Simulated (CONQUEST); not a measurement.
## Geometry relaxation of TiSe$_{2}$ (part 1 of 2)

- system: TiSe$_{2}$ (P-3m1, 6 atoms in the cell)
- method: Kohn-Sham DFT of a periodic cell, LDA, PseudoDojo NC LDA (CONQUEST 1.3)

The structure derives from an entry of the Crystallography Open Database. The run did not end well.

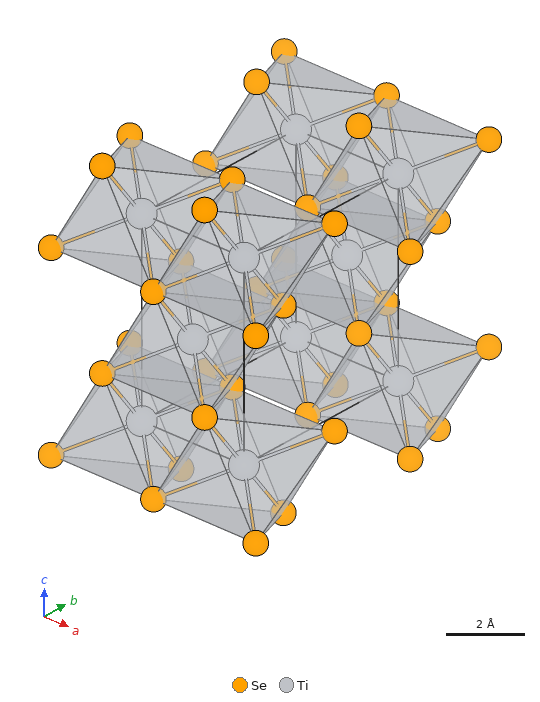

*The starting structure (polyhedral view of the cell of the calculation, seen at an oblique angle; polyhedra are completed across the faces of the cell).*

## Input file
```
IO.Title TiSe2
IO.Coordinates coords.dat
IO.FractionalAtomicCoords T
IO.Iprint 2
IO.Iprint_init 1
General.NumberOfSpecies 2
General.PseudopotentialType hamann
AtomMove.TypeOfRun sqnm
AtomMove.FullStress T
Grid.GridCutoff 50
DM.SolutionMethod diagon
Diag.MPMesh T
Diag.GammaCentred T
Diag.MPMeshX 8
Diag.MPMeshY 5
Diag.MPMeshZ 5
Diag.kT 0.00734986
minE.SCTolerance 1e-6
Diag.SmearingType 1
Diag.MPOrder 2
Basis.MultisiteSF T
Multisite.LFD T
Multisite.Smear T
SC.MaxIters 100
IO.AtomChargeOutput T
SC.KerkerPreCondition T
AtomMove.NumSteps 30
AtomMove.WriteExtXYZ T
AtomMove.OutputFreq 1
AtomMove.WriteXSF F
AtomMove.MaxForceTol 5e-4
%block ChemicalSpeciesLabel
1 78.960 Se
2 47.880 Ti
%endblock
%block Se
Atom.NumberOfSupports 9
Atom.MultisiteRange 6.5
Atom.LFDRange 6.5
%endblock
%block Ti
Atom.NumberOfSupports 10
Atom.MultisiteRange 6.5
Atom.LFDRange 6.5
%endblock
```

Run on 1 thread of Intel Xeon (Granite Rapids), 16 GiB of memory available, shared host.

Launched with:
```bash
Conquest
```

## Output
```
Simulation cell dimensions:     6.6821 a0 x    11.3459 a0 x    11.5737 a0

      Atomic coordinates (a0)
         Atom         X         Y         Z  Species
            1    0.0000    8.4504    3.8579        1
            2    3.3410    8.4504    9.6447        1
            3    0.0000    2.8955    7.7158        1
            4    3.3410    2.8955    1.9289        1
            5    0.0000    0.0000    0.0000        2
            6    3.3410    0.0000    5.7868        2

         Monkhorst-Pack mesh:   8 x   5 x   5 gamma-centred
        This calculation includes non-local pseudopotentials,
         with a maximum core radius of      8.12936695

    Job title: TiSe2
    Job to be run: SQNM atomic relaxation

    Ground state search:
      Support functions represented with PAO basis
      Multi-site SFs used with local filter diagonalisation
      Non-spin-polarised electrons
      Solving for the K matrix using diagonalisation
      Using order  2 Methfessel-Paxton smearing

    Integration grid size:     24 x   40 x   40

    Integration grid spacing:  0.278 a0 x 0.284 a0 x 0.289 a0

    Number of species:  2
    --------------------------------------------------------
    |   #  mass (au)  Charge (e)  SF Rad (a0)  NSF  Label  |
    --------------------------------------------------------
    |   1     78.960      16.000       12.866    9  Se     |
    |   2     47.880      12.000       14.629   10  Ti     |
    --------------------------------------------------------

          PAOs are contracted to multi-site support functions
          SCF tolerance:                 0.00000100
          SCF iterations:               100

    LibXC version:  6. 2. 2
    Using the LDA functional Slater exchange
    Using the LDA functional Perdew & Wang

           radial cut-off to be used is taken to be max PAO cut-off radius for this species:    6.366323

           greatest ang. mom. for making density from PAOs:  2

           radial cut-off to be used is taken to be max PAO cut-off radius for this species:    8.129367

           greatest ang. mom. for making density from PAOs:  2
    Minimum blocs/proc is      600. Maximum blocs/proc is      600
    set_atom_dens: In set_atomic_density, electrons :      88.000000000000
 matrix_size & matrix_size_padH =           56          56

    Screened ion int: energy:    -460.777237591174 Ha

    sqnm: starting SQNM atomic relaxation
    sqnm: Tolerance:   0.0005 Ha/a0 Maximum steps:   30
      PulayMixSC: Starting Pulay mixing, A_up =  0.500 A_dn =  0.500
      PulayMixSC: Spin non-polarised calculation.
      PulayMixSC: with Kerker preconditioning, q0 =  0.100
          Harris-Foulkes Energy            :      -603.563731345902397 Ha
          Free Energy (E-TS)               :      -603.563784634440822 Ha
      PulayMixSC: Pulay iteration     1 residual:              0.15018E-02
          Harris-Foulkes Energy            :      -603.546961419190438 Ha
          Free Energy (E-TS)               :      -603.546888777740719 Ha
      PulayMixSC: Pulay iteration     2 residual:              0.13355E-02
          Harris-Foulkes Energy            :      -603.549327590540202 Ha
          Free Energy (E-TS)               :      -603.549400824481609 Ha
      PulayMixSC: Pulay iteration     3 residual:              0.79479E-03
          Harris-Foulkes Energy            :      -603.540422084909324 Ha
          Free Energy (E-TS)               :      -603.540463888882641 Ha
      PulayMixSC: Pulay iteration     4 residual:              0.73635E-04
          Harris-Foulkes Energy            :      -603.540850314283034 Ha
          Free Energy (E-TS)               :      -603.540890118745210 Ha
      PulayMixSC: Pulay iteration     5 residual:              0.89955E-05
          Harris-Foulkes Energy            :      -603.540865805205840 Ha
          Free Energy (E-TS)               :      -603.540905522529670 Ha
      PulayMixSC: Pulay iteration     6 residual:              0.37531E-05
          Harris-Foulkes Energy            :      -603.540842398303994 Ha
          Free Energy (E-TS)               :      -603.540882053031851 Ha
      PulayMixSC: Pulay iteration     7 residual:              0.69718E-06
      PulayMixSC: Reached SCF tolerance of  0.69718E-06 after      7 iterations
      | Number of electrons      =        88.000000
      | GS Energy with kT -> 0   =      -603.540872139349858 Ha
      | Free Energy as E-TS      =      -603.540882053031851 Ha
      |* Harris-Foulkes energy   =      -603.540842398303994 Ha
      |* DFT total energy        =      -603.540842387598104 Ha

      force: Forces on atoms (Ha/a0)
      force:  Atom   X              Y              Z
      force:     1  -0.0000000000  -0.0035268102   0.0020771874
      force:     2   0.0000000000  -0.0035268102   0.0020771874
      force:     3  -0.0000000000   0.0035268102  -0.0020771874
      force:     4   0.0000000000   0.0035268102  -0.0020771874
      force:     5  -0.0000000000   0.0000000000   0.0000000000
      force:     6   0.0000000000   0.0000000000  -0.0000000000

      force: Maximum force :        0.00352681(Ha/a0) on atom         3 in y direction
      force: Force Residual:        0.00334197 Ha/a0
      force: Total stress:          3.45638424     0.00000000     0.00000000 GPa
                             0.00000000     1.59792770    -0.06666091
                             0.00000000    -0.07309137     2.94788648
      force: Average pressure:     -2.66739947 GPa

      get_E_and_F: Change in energy during last step of electronic optimisation:  0.23407E-04

    GeomOpt - Iter:    0 MaxF:   0.00352681 Ha/a0 E:    -603.54084240 Ha dE:     0.00000000 Ha

      back_lm: Initial energy is      -603.540842 Ha
      PulayMixSC: Starting Pulay mixing, A_up =  0.500 A_dn =  0.500
      PulayMixSC: Spin non-polarised calculation.
      PulayMixSC: with Kerker preconditioning, q0 =  0.100
          Harris-Foulkes Energy            :      -603.540812851273586 Ha
          Free Energy (E-TS)               :      -603.540850852347944 Ha
      PulayMixSC: Pulay iteration     1 residual:              0.32212E-05
          Harris-Foulkes Energy            :      -603.540839673823371 Ha
          Free Energy (E-TS)               :      -603.540877664480035 Ha
      PulayMixSC: Pulay iteration     2 residual:              0.19398E-05
          Harris-Foulkes Energy            :      -603.540821600024401 Ha
          Free Energy (E-TS)               :      -603.540859572161139 Ha
      PulayMixSC: Pulay iteration     3 residual:              0.19966E-05
          Harris-Foulkes Energy            :      -603.540841411919473 Ha
          Free Energy (E-TS)               :      -603.540879385536527 Ha
      PulayMixSC: Pulay iteration     4 residual:              0.24603E-06
      PulayMixSC: Reached SCF tolerance of  0.24603E-06 after      4 iterations
      | Number of electrons      =        88.000000
      | GS Energy with kT -> 0   =      -603.540869892132264 Ha
      | Free Energy as E-TS      =      -603.540879385536527 Ha
      |* Harris-Foulkes energy   =      -603.540841411919473 Ha
      |* DFT total energy        =      -603.540841409663244 Ha
      get_E_and_F: Change in energy during last step of electronic optimisation: -0.19812E-04

WARNING: Electronic structure dE is similar to atom movement dE; increase tolerance     -0.000019811895      0.000000986385

      PulayMixSC: Starting Pulay mixing, A_up =  0.500 A_dn =  0.500
      PulayMixSC: Spin non-polarised calculation.
      PulayMixSC: with Kerker preconditioning, q0 =  0.100
          Harris-Foulkes Energy            :      -603.540821007808404 Ha
          Free Energy (E-TS)               :      -603.540859824254767 Ha
      PulayMixSC: Pulay iteration     1 residual:              0.19063E-05
          Harris-Foulkes Energy            :      -603.540848433687643 Ha
          Free Energy (E-TS)               :      -603.540887252627272 Ha
      PulayMixSC: Pulay iteration     2 residual:              0.19464E-05
          Harris-Foulkes Energy            :      -603.540831993541133 Ha
          Free Energy (E-TS)               :      -603.540870800981679 Ha
      PulayMixSC: Pulay iteration     3 residual:              0.72377E-06
      PulayMixSC: Reached SCF tolerance of  0.72377E-06 after      3 iterations
      | Number of electrons      =        88.000001
      | GS Energy with kT -> 0   =      -603.540861099121571 Ha
      | Free Energy as E-TS      =      -603.540870800981679 Ha
      |* Harris-Foulkes energy   =      -603.540831993541133 Ha
      |* DFT total energy        =      -603.540831964828158 Ha
      get_E_and_F: Change in energy during last step of electronic optimisation:  0.16440E-04

WARNING: Electronic structure dE is similar to atom movement dE; increase tolerance      0.000016440147      0.000010404763

      PulayMixSC: Starting Pulay mixing, A_up =  0.500 A_dn =  0.500
      PulayMixSC: Spin non-polarised calculation.
      PulayMixSC: with Kerker preconditioning, q0 =  0.100
          Harris-Foulkes Energy            :      -603.540824762639659 Ha
          Free Energy (E-TS)               :      -603.540864070258294 Ha
      PulayMixSC: Pulay iteration     1 residual:              0.14469E-05
          Harris-Foulkes Energy            :      -603.540852100809161 Ha
          Free Energy (E-TS)               :      -603.540891419140053 Ha
      PulayMixSC: Pulay iteration     2 residual:              0.21145E-05
          Harris-Foulkes Energy            :      -603.540836097042074 Ha
          Free Energy (E-TS)               :      -603.540875404629332 Ha
      PulayMixSC: Pulay iteration     3 residual:              0.25460E-06
      PulayMixSC: Reached SCF tolerance of  0.25460E-06 after      3 iterations
      | Number of electrons      =        88.000000
      | GS Energy with kT -> 0   =      -603.540865577732575 Ha
      | Free Energy as E-TS      =      -603.540875404629332 Ha
      |* Harris-Foulkes energy   =      -603.540836097042074 Ha
      |* DFT total energy        =      -603.540836094448423 Ha
      get_E_and_F: Change in energy during last step of electronic optimisation:  0.16004E-04

WARNING: Electronic structure dE is similar to atom movement dE; increase tolerance      0.000016003767      0.000006301262

      PulayMixSC: Starting Pulay mixing, A_up =  0.500 A_dn =  0.500
      PulayMixSC: Spin non-polarised calculation.
      PulayMixSC: with Kerker preconditioning, q0 =  0.100
          Harris-Foulkes Energy            :      -603.540826539317095 Ha
          Free Energy (E-TS)               :      -603.540866047954637 Ha
      PulayMixSC: Pulay iteration     1 residual:              0.14187E-05
          Harris-Foulkes Energy            :      -603.540853662254790 Ha
          Free Energy (E-TS)               :      -603.540893185091818 Ha
      PulayMixSC: Pulay iteration     2 residual:              0.22150E-05
          Harris-Foulkes Energy            :      -603.540837181245251 Ha
          Free Energy (E-TS)               :      -603.540876692874690 Ha
      PulayMixSC: Pulay iteration     3 residual:              0.14572E-06
      PulayMixSC: Reached SCF tolerance of  0.14572E-06 after      3 iterations
      | Number of electrons      =        88.000001
      | GS Energy with kT -> 0   =      -603.540866814967330 Ha
      | Free Energy as E-TS      =      -603.540876692874690 Ha
      |* Harris-Foulkes energy   =      -603.540837181245251 Ha
      |* DFT total energy        =      -603.540837180152948 Ha
      get_E_and_F: Change in energy during last step of electronic optimisation:  0.16481E-04

WARNING: Electronic structure dE is similar to atom movement dE; increase tolerance      0.000016481010      0.000005217059
```
